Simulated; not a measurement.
# Single-point calculation of HfGa$_{15}$P$_{16}$ (charge +1)

HfGa$_{15}$P$_{16}$ (defect cell, 32 atoms in the cell, total charge +1), computed with DFT, PBE, plane waves, PAW, no spin polarisation.

The structure derives from a Materials Project entry. Some settings of this run were made unusual or wrong on purpose.

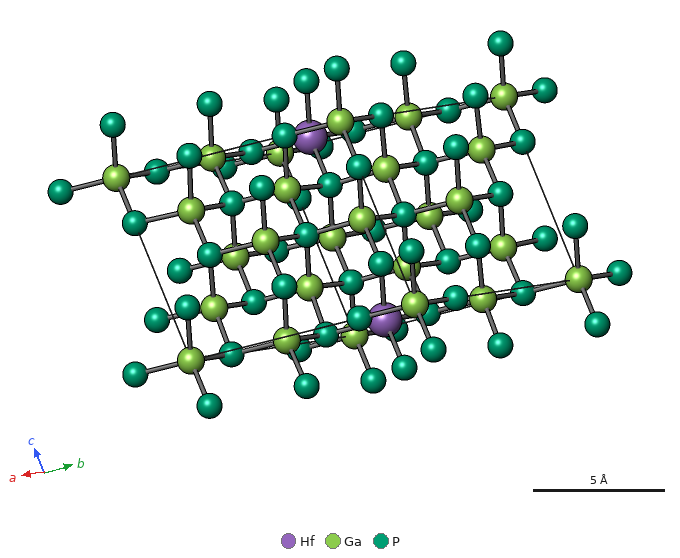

Figure 1. The structure (ball-and-stick view of the cell of the calculation, seen at an oblique angle; bonded neighbours outside the cell are drawn too). Near neighbours in the crystal (not all of them lie inside the picture): Hf has 4 P at 2.50 Å; Ga has 4 P at 2.37 to 2.40 Å; P has 3 Ga at 2.40 Å and 1 Hf at 2.50 Å; P has 4 Ga at 2.37 Å.

What the run reported

| quantity | value |
| --- | --- |
| outcome | converged |
| electrons treated | 300 |
| free energy | −84578.6330 eV |
| Fermi energy | 7.405 eV |
| gap on the k-point mesh | 1.82 eV |
| largest force (length of the vector) | 0.005 eV/Å |
| hardware | 8 threads of Arm Neoverse V1, 24 GiB of memory available, shared host |
| wall time | 19 s (CPU time 2.1 min) |
| peak memory | 1.5 GiB |

Notes

This input holds a deliberate fault: an extremely tight threshold (`scf.convergence.dr2_threshold`). The threshold was met all the same, at the cost of more iterations.

Input file
```yaml
crystal:
  lattice:
    - [-5.5051169769, 5.5051169769, 5.5051169769]
    - [5.5051169769, -5.5051169769, 5.5051169769]
    - [5.5051169769, 5.5051169769, -5.5051169769]
  atoms:
    - { symbol: Hf, position: [0.5, 0.5, 0.0] }
    - { symbol: Ga, position: [0.5, 0.75489607, 0.7487012974] }
    - { symbol: Ga, position: [0.5, 0.0, 0.5] }
    - { symbol: Ga, position: [0.75489607, 0.2487012974, 0.0] }
    - { symbol: Ga, position: [0.5, 0.2487012974, 0.25489607] }
    - { symbol: Ga, position: [0.75489607, 0.5, 0.7487012974] }
    - { symbol: Ga, position: [0.7512987026, 0.7512987026, 0.5061947726] }
    - { symbol: Ga, position: [0.0, 0.0, 0.0] }
    - { symbol: Ga, position: [0.7512987026, 0.0061947726, 0.2512987026] }
    - { symbol: Ga, position: [-0.0061947726, 0.24510393, 0.74510393] }
    - { symbol: Ga, position: [0.0, 0.5, 0.5] }
    - { symbol: Ga, position: [0.2487012974, 0.75489607, 0.0] }
    - { symbol: Ga, position: [0.0061947726, 0.7512987026, 0.2512987026] }
    - { symbol: Ga, position: [0.24510393, -0.0061947726, 0.74510393] }
    - { symbol: Ga, position: [0.24510393, 0.24510393, 0.4938052274] }
    - { symbol: Ga, position: [0.2487012974, 0.5, 0.25489607] }
    - { symbol: P, position: [0.2376693097, 0.5, 0.0] }
    - { symbol: P, position: [0.2489434303, 0.7482259671, 0.7489434303] }
    - { symbol: P, position: [0.2517740329, 0.0007174633, 0.5007174633] }
    - { symbol: P, position: [0.5, 0.2376693097, 0.0] }
    - { symbol: P, position: [0.2489434303, 0.2489434303, 0.2482259671] }
    - { symbol: P, position: [0.5, 0.5, 0.7376693097] }
    - { symbol: P, position: [0.5, 0.7510565697, 0.4992825367] }
    - { symbol: P, position: [0.7510565697, -0.0007174633, 0.0] }
    - { symbol: P, position: [0.5, -0.0007174633, 0.2510565697] }
    - { symbol: P, position: [0.7482259671, 0.2489434303, 0.7489434303] }
    - { symbol: P, position: [0.7510565697, 0.5, 0.4992825367] }
    - { symbol: P, position: [-0.0007174633, 0.7510565697, 0.0] }
    - { symbol: P, position: [0.7623306903, 0.7623306903, 0.2623306903] }
    - { symbol: P, position: [0.0007174633, 0.0007174633, 0.7517740329] }
    - { symbol: P, position: [0.0007174633, 0.2517740329, 0.5007174633] }
    - { symbol: P, position: [-0.0007174633, 0.5, 0.2510565697] }
  host:
    lattice:
      - [0.0, 2.7525584885, 2.7525584885]
      - [2.7525584885, 0.0, 2.7525584885]
      - [2.7525584885, 2.7525584885, 0.0]
    atoms:
      - { symbol: Ga, position: [0.0, 0.0, 0.0] }
      - { symbol: P, position: [0.25, 0.25, 0.25] }
total_charge: 1
basis:
  ecutwfc: 420
  xc_grid: 2
kpoints:
  mp_grid: { grid: [2, 2, 2], shift: [0.5, 0.5, 0.5] }
hamiltonian:
  xc: pbe
scf:
  occupations: { method: gaussian, width: 0.02 }
  convergence: { dr2_threshold: 1.0e-16 }
  max_iter: 75
output:
  forces: true
  eigenvalues: true
```

Launched with:
```bash
dft run input.yaml --threads 8 --pin off --max-ram 16384MiB --backend cpu --events-out ev --progress --plain --runs-dir out
```

Log
```
Engine: dft, aarch64-unknown-linux-gnu
Pseudopotentials: kind: paw
Pseudopotential: Hf, paw, valence charge 26, recommended cutoff 420 eV (normal), Hf.paw
Pseudopotential: Ga, paw, valence charge 13, recommended cutoff 420 eV (normal), Ga.paw
Pseudopotential: P, paw, valence charge 5, recommended cutoff 420 eV (normal), P.paw
Functional definition: PBE
  parameter kappa = 0.804
  parameter beta = 0.06672455060314922
  exchange = pbe_x(kappa = kappa, mu = beta*pi^2/3)
  correlation = pbe_c(beta = beta)
Crystal: 32 atoms, lattice volume = 667.359 Å³
Basis set: ecut = 420 eV, 13067 PW (Γ), exchange–correlation on 128×128×128 points (8 copies of the dense FFT grid, shifted against one another)
Bands: 182, of which v1, the nominal top of the filled ones, is band 150 counted from 1 (149 counted from 0)
Symmetry: 24 space group operations
Space group: I-43m (ITA 217), of the structure as read, at distance tolerance 8.7e-5 Å
k-points: 2 of 8 (time reversal used)
Non-local potential: Hf, projectors of the file, l = 0: 3, l = 1: 2, l = 2: 2, l = 3: 3
Non-local potential: Ga, projectors of the file, l = 0: 2, l = 1: 2, l = 2: 3, l = 3: 1
Non-local potential: P, projectors of the file, l = 0: 2, l = 1: 2, l = 2: 2
PAW form: soft (Blöchl's): semilocal exchange-correlation on the pseudo side does not see the compensation charge
PAW one-centre angular grid: Hf, 590 points (default); XC on 64 Gauss nodes
PAW one-centre angular grid: Ga, 590 points (default); XC on 64 Gauss nodes
PAW one-centre angular grid: P, 110 points (default); XC on 64 Gauss nodes
Initial density: superposition of atomic densities (neutral atoms scaled as one to the charged cell's electrons: chi_scale 0, normalization atom), corrected by the library's trained network
Initial wavefunctions: pseudopotential atomic-orbital guess
Functional: x = pbe(κ = 0.804, μ = 0.2195149727645171), c = pbe(β = 0.06672455060314922)
SCF iter   1: F=—  HF=-84578.942189 eV  |F-HF|=—  |Δ(HF+E_count)|=         —  Δρ=1.21e-2  dr2=7.80e-1  ethr=1.77e-3  ⟨swp⟩=7.5  Hψ=1441  notcnv=0  defer=14
preconditioner: auto → Resta (q_TF=auto, 2.388 Å⁻¹)  ε∞=4.1  [insulator: Δε(μ)=1.740 eV  Ē_g=13.857 eV  σ=0.020 eV  W_gap=1.00  n_scr=140 (ndim 8)  ℏωp=24.6 eV  f_vac=0.013  D(μ)=0.00/eV (n_scr^D=0)  ε∞_Penn≈4.1]
SCF iter   2: F=—  HF=-84578.674463 eV  |F-HF|=—  |Δ(HF+E_count)|=   2.68e-1  Δρ=2.96e-3  dr2=6.46e-2  ethr=2.60e-4  ⟨swp⟩=3.0  Hψ=749  notcnv=0  defer=49
SCF iter   3: F=—  HF=-84578.636033 eV  |F-HF|=—  |Δ(HF+E_count)|=   3.84e-2  Δρ=1.98e-3  dr2=2.60e-2  ethr=2.15e-5  ⟨swp⟩=2.5  Hψ=623  notcnv=0  defer=31
automatic band count: iteration 3 solves 173 bands in place of 182: the levels show a gap, and the empty bands left out lie too high to hold charge; the band table lists the bands solved (type scf.n_extra_bands for more)
SCF iter   4: F=—  HF=-84578.631286 eV  |F-HF|=—  |Δ(HF+E_count)|=   4.75e-3  Δρ=5.21e-4  dr2=1.84e-3  ethr=8.66e-6  ⟨swp⟩=2.0  Hψ=630  notcnv=0  defer=31
SCF iter   5: F=—  HF=-84578.632689 eV  |F-HF|=—  |Δ(HF+E_count)|=   1.40e-3  Δρ=3.61e-4  dr2=6.74e-4  ethr=6.13e-7  ⟨swp⟩=3.0  Hψ=681  notcnv=0  defer=31
SCF iter   6: F=—  HF=-84578.632661 eV  |F-HF|=—  |Δ(HF+E_count)|=   2.83e-5  Δρ=5.97e-5  dr2=7.06e-5  ethr=2.25e-7  ⟨swp⟩=2.5  Hψ=621  notcnv=0  defer=31
SCF iter   7: F=—  HF=-84578.632687 eV  |F-HF|=—  |Δ(HF+E_count)|=   2.55e-5  Δρ=2.69e-5  dr2=7.04e-6  ethr=2.35e-8  ⟨swp⟩=2.0  Hψ=607  notcnv=0  defer=31
SCF iter   8: F=—  HF=-84578.632959 eV  |F-HF|=—  |Δ(HF+E_count)|=   2.72e-4  Δρ=1.01e-5  dr2=1.60e-6  ethr=2.35e-9  ⟨swp⟩=2.0  Hψ=643  notcnv=0  defer=31
SCF iter   9: F=—  HF=-84578.632960 eV  |F-HF|=—  |Δ(HF+E_count)|=   1.10e-6  Δρ=2.33e-6  dr2=5.81e-8  ethr=5.32e-10  ⟨swp⟩=2.0  Hψ=443  notcnv=0  defer=31
SCF iter  10: F=—  HF=-84578.632960 eV  |F-HF|=—  |Δ(HF+E_count)|=   5.52e-8  Δρ=9.58e-7  dr2=1.37e-8  ethr=1.94e-11  ⟨swp⟩=3.0  Hψ=685  notcnv=0  defer=31
SCF iter  11: F=—  HF=-84578.632960 eV  |F-HF|=—  |Δ(HF+E_count)|=   1.67e-9  Δρ=5.26e-7  dr2=1.98e-9  ethr=4.57e-12  ⟨swp⟩=2.0  Hψ=615  notcnv=0  defer=31
SCF iter  12: F=—  HF=-84578.632960 eV  |F-HF|=—  |Δ(HF+E_count)|=  4.22e-10  Δρ=2.13e-7  dr2=2.98e-10  ethr=6.59e-13 (applied; sched 1.00e-12)  ⟨swp⟩=2.0  Hψ=616  notcnv=0  defer=31
SCF iter  13: F=—  HF=-84578.632960 eV  |F-HF|=—  |Δ(HF+E_count)|=  8.73e-11  Δρ=9.49e-8  dr2=9.39e-11  ethr=9.94e-14 (applied; sched 1.00e-12)  ⟨swp⟩=2.0  Hψ=621  notcnv=0  defer=31
SCF iter  14: F=—  HF=-84578.632960 eV  |F-HF|=—  |Δ(HF+E_count)|=    0.00e0  Δρ=2.71e-8  dr2=6.02e-12  ethr=3.13e-14 (applied; sched 1.00e-12)  ⟨swp⟩=2.0  Hψ=610  notcnv=0  defer=31
SCF iter  15: F=—  HF=-84578.632960 eV  |F-HF|=—  |Δ(HF+E_count)|=    0.00e0  Δρ=1.20e-8  dr2=1.19e-12  ethr=2.01e-15 (applied; sched 1.00e-12)  ⟨swp⟩=2.5  Hψ=620  notcnv=0  defer=31
SCF iter  16: F=—  HF=-84578.632960 eV  |F-HF|=—  |Δ(HF+E_count)|=  2.91e-11  Δρ=8.40e-9  dr2=4.62e-13  ethr=3.97e-16 (applied; sched 1.00e-12)  ⟨swp⟩=2.0  Hψ=612  notcnv=0  defer=31
SCF iter  17: F=—  HF=-84578.632960 eV  |F-HF|=—  |Δ(HF+E_count)|=  2.91e-11  Δρ=3.35e-9  dr2=1.26e-13  ethr=1.54e-16 (applied; sched 1.00e-12)  ⟨swp⟩=3.0  Hψ=639  notcnv=0  defer=31
SCF iter  18: F=—  HF=-84578.632960 eV  |F-HF|=—  |Δ(HF+E_count)|=  2.91e-11  Δρ=1.16e-9  dr2=1.13e-14  ethr=4.20e-17 (applied; sched 1.00e-12)  ⟨swp⟩=2.0  Hψ=622  notcnv=0  defer=31
SCF iter  19: F=—  HF=-84578.632960 eV  |F-HF|=—  |Δ(HF+E_count)|=  2.91e-11  Δρ=3.85e-10  dr2=2.72e-15  ethr=3.75e-18 (applied; sched 1.00e-12)  ⟨swp⟩=3.0  Hψ=621  notcnv=0  defer=31
SCF iter  20: F=—  HF=-84578.632960 eV  |F-HF|=—  |Δ(HF+E_count)|=  2.91e-11  Δρ=1.91e-10  dr2=3.53e-16  ethr=9.19e-19 (applied; sched 1.00e-12)  ⟨swp⟩=2.0  Hψ=615  notcnv=0  defer=31
SCF iter  21: F=-84578.632960 eV  HF=-84578.632960 eV  |F-HF|=0.00e0  |Δ(HF+E_count)|=  5.82e-11  Δρ=7.61e-11  dr2=4.10e-17  ethr=1.00e-12  ⟨swp⟩=11.5  Hψ=1050  notcnv=0
SCF 1 converged in 21 iterations: F = -84578.632960 eV  dr2 = 4.10e-17
  greatest PAW one-centre occupation: 0.999 electrons in one spin orbital (limit 2), on the Hf atom at site 0 (counted from 0), in its partial waves of l = 0
```

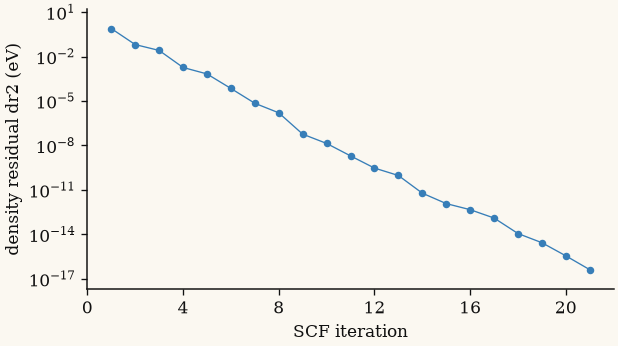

Figure 2. Convergence of the self-consistent field: density residual dr2 against the SCF iteration. The residual falls at every step.

```
SCF converged after 21 iterations
Free energy (F): -84578.632960 eV
Harris-Foulkes:  -84578.632960 eV  (|F-HF|=0.00e0)
Internal energy: -84578.632960 eV  (E = F + TS)
E sigma→0 (E₀):  -84578.632960 eV
Fermi energy:    7.404695 eV
--- Per-component energies (eV) ---
  E_band       = -1142.377386
  E_kinetic    = 3267.637188
  E_local      = -40612.482335  (includes V_loc(G=0)·N_el)
  E_nonlocal   = 5671.972310
  E_hartree    = 18749.970993
  E_xc         = -2308.770583
  E_vxc        = -2093.297282  (∫ρ·V_xc dr)
  E_paw        = -45875.656148  (= ΣΔE_a)
  E_vpaw       = -4876.147860  (= ΣTr[D̂ρ^β])
  E_aug_tail   = -0.001393  (compensation charges beyond the density's cutoff)
  E_ewald      = -23471.302993
  E_smearing   = -0.000000  (= −TS)
  E_closure    = 0.000000  (closes the sum)
  E_deformation_potential = 13.531358  (in the stress; not in F)
  Σ components = -84578.632960   (vs F -84578.632960, Δ=0.00e0)
--- Forces (eV/Å), atoms counted from 1 ---
  atom   1  Hf    -0.00000000     0.00000000     0.00000000
  atom   2  Ga    -0.00018743     0.00072302    -0.00072302
  atom   3  Ga    -0.00000000     0.00000000     0.00000000
  atom   4  Ga     0.00072302    -0.00072302    -0.00018743
  atom   5  Ga    -0.00018743    -0.00072302     0.00072302
  atom   6  Ga     0.00072302    -0.00018743    -0.00072302
  atom   7  Ga    -0.00072302    -0.00072302     0.00018743
  atom   8  Ga    -0.00000000    -0.00000000    -0.00000000
  atom   9  Ga    -0.00072302     0.00018743    -0.00072302
  atom  10  Ga     0.00018743     0.00072302     0.00072302
  atom  11  Ga    -0.00000000    -0.00000000    -0.00000000
  atom  12  Ga    -0.00072302     0.00072302    -0.00018743
  atom  13  Ga     0.00018743    -0.00072302    -0.00072302
  atom  14  Ga     0.00072302     0.00018743     0.00072302
  atom  15  Ga     0.00072302     0.00072302     0.00018743
  atom  16  Ga    -0.00072302    -0.00018743     0.00072302
  atom  17  P      0.00289616    -0.00289616    -0.00289616
  atom  18  P      0.00117339     0.00093977     0.00117339
  atom  19  P      0.00093977    -0.00117339    -0.00117339
  atom  20  P     -0.00289616     0.00289616    -0.00289616
  atom  21  P      0.00117339     0.00117339     0.00093977
  atom  22  P     -0.00289616    -0.00289616     0.00289616
  atom  23  P     -0.00093977     0.00117339    -0.00117339
  atom  24  P      0.00117339    -0.00117339    -0.00093977
  atom  25  P     -0.00093977    -0.00117339     0.00117339
  atom  26  P      0.00093977     0.00117339     0.00117339
  atom  27  P      0.00117339    -0.00093977    -0.00117339
  atom  28  P     -0.00117339     0.00117339    -0.00093977
  atom  29  P      0.00289616     0.00289616     0.00289616
  atom  30  P     -0.00117339    -0.00117339     0.00093977
  atom  31  P     -0.00117339     0.00093977    -0.00117339
  atom  32  P     -0.00117339    -0.00093977     0.00117339
  max |Σ_I F_I| component: 3.25e-18 eV/Å
--- Band table (eV) ---
  k-point 0: bands = ["-55.1506", "-23.8426", "-23.8426", "-23.8426", "-7.4338", "-7.4287", "-7.4287", "-7.4287", "-7.4240", "-7.4240", "-7.4240", "-7.4232", "-7.4232", "-7.4148", "-7.4148", "-7.4148", "-7.3756", "-7.3755", "-7.3755", "-7.3755", "-7.3325", "-7.3325", "-7.3325", "-7.3311", "-7.3311", "-7.3311", "-7.3304", "-7.3304", "-7.3186", "-7.3186", "-7.3148", "-7.3148", "-7.3148", "-7.3105", "-7.3105", "-7.3105", "-7.3061", "-7.3061", "-7.3061", "-7.3059",
      "-7.2784", "-7.2777", "-7.2777", "-7.2777", "-7.2710", "-7.2710", "-7.2693", "-7.2693", "-7.2693", "-7.2693", "-7.2693", "-7.2693", "-7.2642", "-7.2642", "-7.2642", "-7.2612", "-7.2612", "-7.2576", "-7.2576", "-7.2576", "-7.2498", "-7.2498", "-7.2498", "-7.2493", "-7.2487", "-7.2441", "-7.2441", "-7.2441", "-7.2415", "-7.2415", "-7.2409", "-7.2409", "-7.2409", "-7.1832", "-7.1832", "-7.1832", "-7.1800", "-7.1800", "-7.1800", "-5.1290",
      "-5.1290", "-5.1290", "-5.1199", "-5.1081", "-5.1081", "-5.1081", "-4.4075", "-4.4075", "-4.4075", "-4.1851", "-2.8701", "-2.8701", "-2.8701", "-2.8688", "-2.8688", "-2.8688", "-2.8642", "-2.8642", "-2.8067", "-2.8067", "-2.8067", "-2.4717", "1.0809", "1.0809", "1.0948", "1.0948", "1.0948", "1.1013", "1.1013", "1.1013", "1.2068", "1.2068", "1.2068", "2.4845", "3.2719", "3.2719", "3.2719", "3.6300", "3.8967", "3.8967",
      "3.9538", "3.9538", "3.9538", "3.9808", "3.9808", "3.9808", "4.2684", "4.2684", "4.2684", "4.7205", "5.1008", "5.1008", "5.1313", "5.1534", "5.1534", "5.1534", "5.2132", "5.2132", "5.2132", "5.3053", "5.3053", "5.3053", "6.2735", "6.2735", "6.2735", "6.4273", "6.4273", "6.4954", "6.4954", "6.4954", "8.3139", "8.3139", "9.0997", "9.0997", "9.0997", "9.2852", "9.2870", "9.2870", "9.2870", "9.5832",
      "9.5832", "9.5832", "9.6606", "9.6606", "9.6606", "10.7307", "10.7307", "10.7911", "10.7911", "10.7912", "10.7943", "11.8572", "11.8572"]
  k-point 1: bands = ["-55.1506", "-23.8426", "-23.8426", "-23.8426", "-7.4372", "-7.4372", "-7.4350", "-7.4253", "-7.4247", "-7.4220", "-7.4214", "-7.4214", "-7.4115", "-7.4104", "-7.4086", "-7.4086", "-7.3991", "-7.3814", "-7.3814", "-7.3557", "-7.3370", "-7.3370", "-7.3331", "-7.3313", "-7.3277", "-7.3277", "-7.3249", "-7.3242", "-7.3232", "-7.3232", "-7.3218", "-7.3194", "-7.3193", "-7.3193", "-7.3157", "-7.3052", "-7.3026", "-7.3012", "-7.3012", "-7.2932",
      "-7.2826", "-7.2794", "-7.2780", "-7.2770", "-7.2770", "-7.2743", "-7.2739", "-7.2739", "-7.2697", "-7.2697", "-7.2652", "-7.2637", "-7.2616", "-7.2601", "-7.2601", "-7.2595", "-7.2582", "-7.2573", "-7.2573", "-7.2537", "-7.2537", "-7.2531", "-7.2520", "-7.2475", "-7.2461", "-7.2461", "-7.2455", "-7.2451", "-7.2424", "-7.2424", "-7.2411", "-7.2411", "-7.2376", "-7.1841", "-7.1834", "-7.1830", "-7.1804", "-7.1799", "-7.1796", "-5.1298",
      "-5.1289", "-5.1289", "-5.1241", "-5.1081", "-5.1081", "-5.1081", "-4.8359", "-3.9472", "-3.9290", "-3.9290", "-3.7552", "-3.2764", "-3.2488", "-3.2488", "-3.1415", "-2.9663", "-2.6164", "-2.6077", "-2.6077", "-2.4476", "-2.2513", "-2.2513", "0.5807", "0.6906", "1.0108", "1.0204", "1.0204", "1.0759", "1.1603", "1.1603", "1.1773", "1.4751", "2.1792", "2.7870", "2.7870", "2.8270", "3.3438", "3.3871", "3.5060", "3.5060",
      "3.7087", "4.0330", "4.2153", "4.2153", "4.2344", "4.6753", "4.6753", "4.7373", "4.7860", "4.8127", "4.8127", "4.8364", "4.8803", "4.8958", "4.8958", "4.9881", "5.1415", "5.1415", "5.3153", "5.7097", "5.7652", "5.8319", "5.8728", "5.8728", "5.9395", "5.9999", "6.0570", "6.0570", "6.4679", "6.4679", "8.3264", "8.6294", "8.8250", "9.1539", "9.1539", "9.2813", "9.7549", "9.7549", "9.7644", "9.8897",
      "10.1988", "10.1995", "10.1995", "10.2574", "10.4358", "10.4963", "10.5877", "10.6074", "10.6074", "10.7621", "10.9939", "11.1397", "11.1471"]
```
